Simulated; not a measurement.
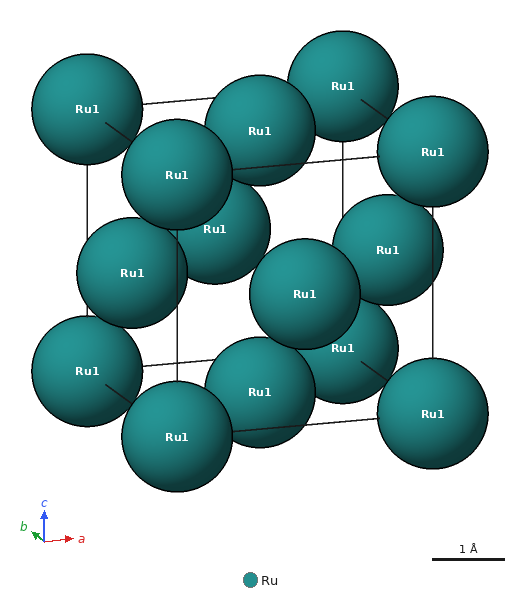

The starting point is solid Ru (set up in Fm-3m). Style: spheres-only. Shown: the conventional cell (4 times the calculation's cell), slightly off an axis. Lengths and directions refer to the drawn axes.

The calculation used DFT PBE, scalar-relativistic, plane waves, PAW. Settings: plane-wave cutoff 420 eV; k-point mesh 18 × 18 × 18; occupations gaussian; smearing width 0.1 eV; no spin polarisation.

Now this is done to it. All lengths are scaled by −2.0 % (volume −6.0 %), the atoms keeping their fractional coordinates. No relaxation follows.

Input
```yaml
crystal:
  lattice:
    - [0.0, 1.8661938611, 1.8661938611]
    - [1.8661938611, 0.0, 1.8661938611]
    - [1.8661938611, 1.8661938611, 0.0]
  atoms:
    - { symbol: Ru, position: [0.0, 0.0, 0.0] }
basis:
  ecutwfc: 420
kpoints:
  mp_grid: { grid: [18, 18, 18] }
hamiltonian:
  xc: pbe
scf:
  occupations: { method: gaussian, width: 0.1 }
output:
  forces: true
  stress: true
  eigenvalues: true
```

Run as
```bash
dft run input.yaml --threads 1 --pin off --max-ram 2560MiB --backend cpu --events-out ev --progress --plain --runs-dir out
```

**What is the effect?**

It costs 53.4 meV per atom. The pressure goes from 0.0 to 22.0 GPa. All forces vanish by symmetry. It is metallic before and after. Among the bonded contacts that change: Ru–Ru 2.694 → 2.639 Å. The space group stays Fm-3m (No. 225).

The changed structure in the same view:

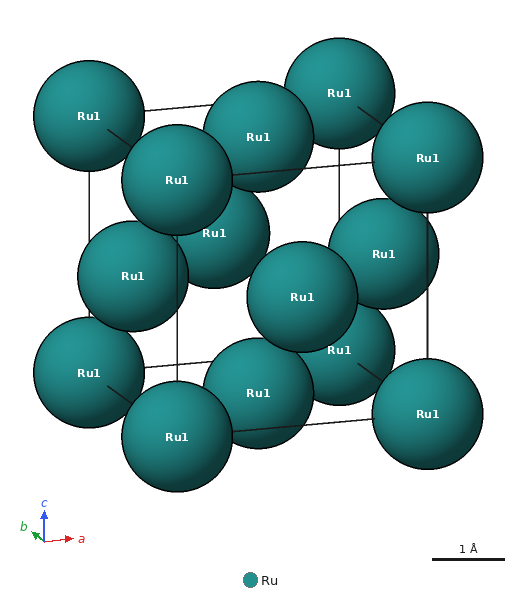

Wall times: PBE single point, 2.1 s; PBE cell relaxation, 12 s. They ran on one thread of Arm Neoverse V1. The times give a sense of scale, and aren't a controlled comparison. The hosts were shared, so the times are rough. The program was a development build.
